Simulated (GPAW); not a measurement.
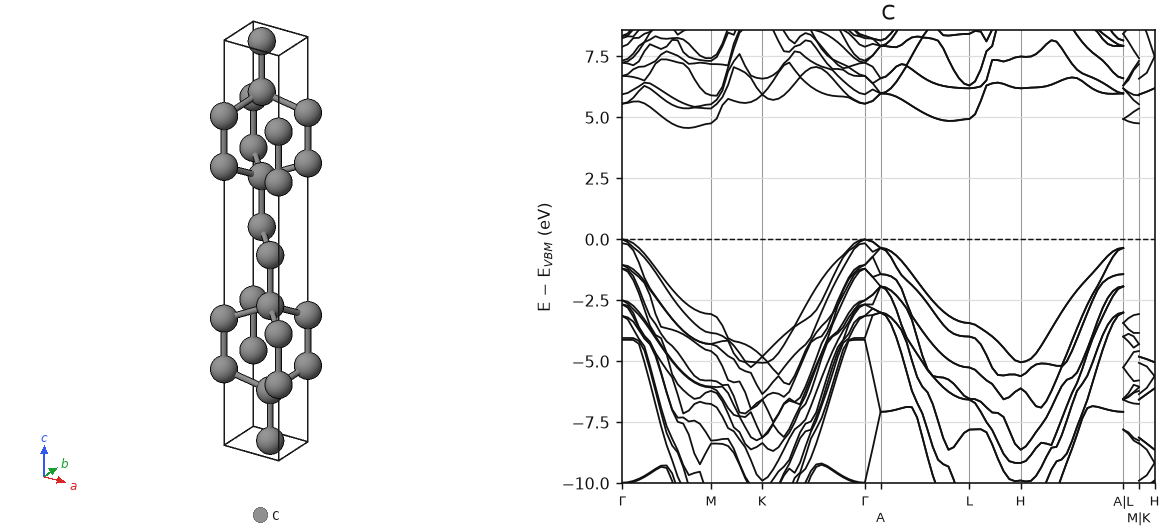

Band structure, beside the structure. Energies are counted from the top of the valence band.

The GPAW input:

```python
from ase import Atoms
from ase.dft.bandgap import bandgap
from ase.io import write
from ase.units import GPa
from gpaw import GPAW, PW

atoms = Atoms(['C', 'C', 'C', 'C', 'C', 'C', 'C', 'C', 'C', 'C', 'C', 'C'],
              cell=[[2.5221, 0.0, 0.0],
                    [-1.26105, 2.1842026709, 0.0],
                    [0.0, 0.0, 12.3557]],
              scaled_positions=[[0.6666666667, 0.3333333333, 0.35417],
                                [0.3333333333, 0.6666666667, 0.85417],
                                [0.6666666667, 0.3333333333, 0.14583],
                                [0.3333333333, 0.6666666667, 0.64583],
                                [0.6666666667, 0.3333333333, 0.47917],
                                [0.3333333333, 0.6666666667, 0.97917],
                                [0.6666666667, 0.3333333333, 0.02083],
                                [0.3333333333, 0.6666666667, 0.52083],
                                [0.0, 0.0, 0.8125],
                                [0.0, 0.0, 0.3125],
                                [0.0, 0.0, 0.6875],
                                [0.0, 0.0, 0.1875]],
              pbc=True)

calc = GPAW(mode=PW(800),
            xc='MGGA_X_R2SCAN+MGGA_C_R2SCAN',
            kpts={'size': (8, 8, 2), 'gamma': True},
            occupations={'name': 'fermi-dirac', 'width': 0.05},
            nbands=46,
            convergence={'density': 1e-05, 'energy': 1e-05},
            maxiter=150,
            txt='gpaw.txt')
atoms.calc = calc
energy = atoms.get_potential_energy()
forces = atoms.get_forces()
stress = atoms.get_stress()
calc.write('gs.gpw')
write('result.traj', atoms)
print(f'Energy: {energy:.6f} eV')
print('Forces (eV/A):')
print(forces.round(4))
print('Stress (GPa):', (stress / GPa).round(3))
print('Fermi level:', round(calc.get_fermi_level(), 4), 'eV')
print(f'Gap: {bandgap(calc)[0]:.4f} eV, direct: {bandgap(calc, direct=True)[0]:.4f} eV')

path = atoms.cell.bandpath('GMKGALHA,LM,KH', npoints=100, eps=1e-4)
bs_calc = calc.fixed_density(kpts=path, symmetry='off', nbands=65,
                             convergence={'bands': 'CBM+6.0', 'eigenstates': 1e-6}, txt='bands.txt')
bs = bs_calc.band_structure()
bs.write('bs.json')
print(f'Gap on the path: {bandgap(bs_calc)[0]:.4f} eV')
```

System: C, space group P6_3/mmc (No. 194), 12 atoms in the cell.

Method: r2SCAN, GPAW PAW data sets (gpaw-data 1.2.1), no spin polarisation, no spin-orbit coupling, 8×8×2 k mesh, 800 eV cutoff, Fermi-Dirac smearing of 0.05 eV (GPAW).

Read off the fundamental gap and say whether it is direct.

The bands leave a gap. The gap along this path is 4.57 eV and indirect, from the valence-band top at Γ to the conduction-band bottom between Γ and M; the smallest direct gap is 5.56 eV, at Γ.

How many bands meet at the valence-band top?

Two bands meet at the valence-band top at Γ: it is doubly degenerate (spin aside). The next level lies only 0.16 eV lower.

What are the direct gaps at Γ, M and A?

The direct gaps are 5.56 eV at Γ, 7.82 eV at M and 6.33 eV at A.

How much do the top valence band and the lowest conduction band disperse along the path?

The top valence band spans 5.0 eV and the lowest conduction band 2.1 eV.

The PAW data sets were made with another functional. LDA, GGA and most meta-GGA functionals understate gaps. This is a hexagonal form of diamond, not graphite.

Time and hardware: the r2SCAN band structure behind this (12 atoms in its input) took 15 min of wall time on one thread of Arm Neoverse V1. The host was shared, so the time is rough.
